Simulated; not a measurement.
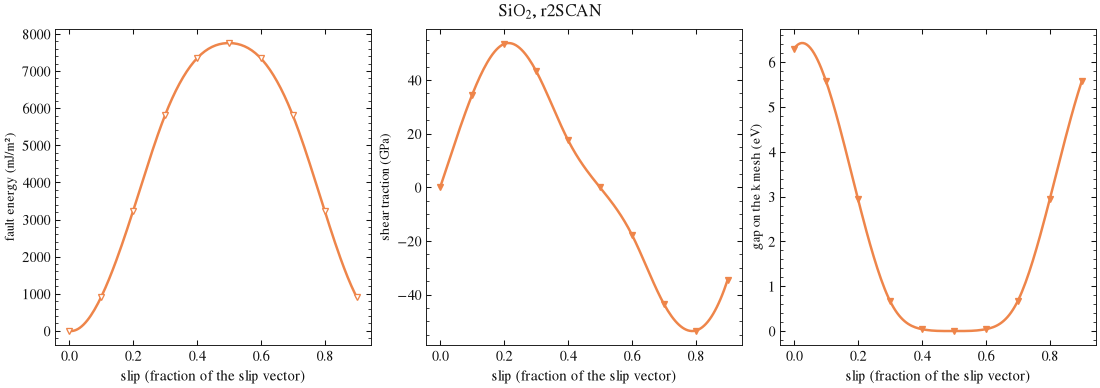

The figure shows the fault energy, shear traction and gap on the k mesh against slip for SiO₂, space group P6_422 (No. 181).

Starting cell:
```xyz
18
Lattice="-5.0597 0.0000 0.0000 -2.5298 -4.3818 0.0000 0.0000 0.0000 11.0822" Properties=species:S:1:pos:R:3 pbc="T T T"
Si   -3.7948   -2.1909    8.7734
Si   -3.7948   -2.1909    3.2323
Si   -1.2649   -2.1909   10.6204
Si   -1.2649   -2.1909    5.0793
Si   -2.5298    0.0000    6.9264
Si   -2.5298    0.0000    1.3853
O    -1.5805   -0.9125    0.4618
O    -1.5805   -0.9125    6.0028
O    -5.0597   -1.8250    9.6969
O    -5.0597   -1.8250    4.1558
O    -4.1104   -3.4693    7.8499
O    -4.1104   -3.4693    2.3088
O    -6.0090   -3.4693    0.4618
O    -6.0090   -3.4693    6.0028
O    -2.5298   -2.5568    9.6969
O    -2.5298   -2.5568    4.1558
O    -3.4792   -0.9125    7.8499
O    -3.4792   -0.9125    2.3088
```

Computed with an electronic-structure code: rigid slide of a crystal across a plane by tilting cell vector c, one fault a cell, unrelaxed, by plane-wave density functional theory with PAW datasets, free energies less that of the undisturbed cell; scalar-relativistic. Level: r2SCAN, no spin polarisation.

- wave cutoff: 500 eV
- k mesh: 5×5×2
- occupations: Gaussian
- smearing width: 0.05 eV
- k shift: (0, 0, 0) (mesh steps)
- start: relaxed
- height of the cut: 0 (fraction of cell vector c)
- slip vector: (1, 0) (multiples of cell vectors a and b)

The points at slip 0.6, 0.7, 0.8 and 0.9 follow from computed ones by symmetry.

**How high is the barrier to slip, and is there a metastable fault?**

The highest fault energy among the points, a lower bound to the barrier to rigid slip along this vector, is 7750 mJ/m² at slip 0.5; no local minimum, hence no metastable fault, shows among the points.

**Read off the course of the shear traction.**

It goes from 0 GPa at slip 0.0 to −34 GPa at 0.9, not monotonically, with a high of 53 GPa at 0.2 and a low of −53 GPa at 0.8.

**How does the gap on the k mesh respond?**

It is zero at slip 0.5 and open elsewhere, at most 6.304 eV at 0.0.

**What does the calculation give for the spacing at cut?**

0.924 Å.

Keep in mind: gap closes along the scan on a mesh chosen for the insulator; odd k mesh can miss points on the zone edge.

Cost: 6 of the runs behind this (r2SCAN single point; inputs of 18 atoms) needed 12 to 46 s of wall time each (median 34 s), on 2 threads of virtual AMD Turin (Zen 5). Launch command: `dft run input.yaml --threads 2 --pin off --max-ram 5120MiB --backend cpu --events-out ev --progress --plain --runs-dir out`. The hosts were shared, so the times are rough. The program was a development build.
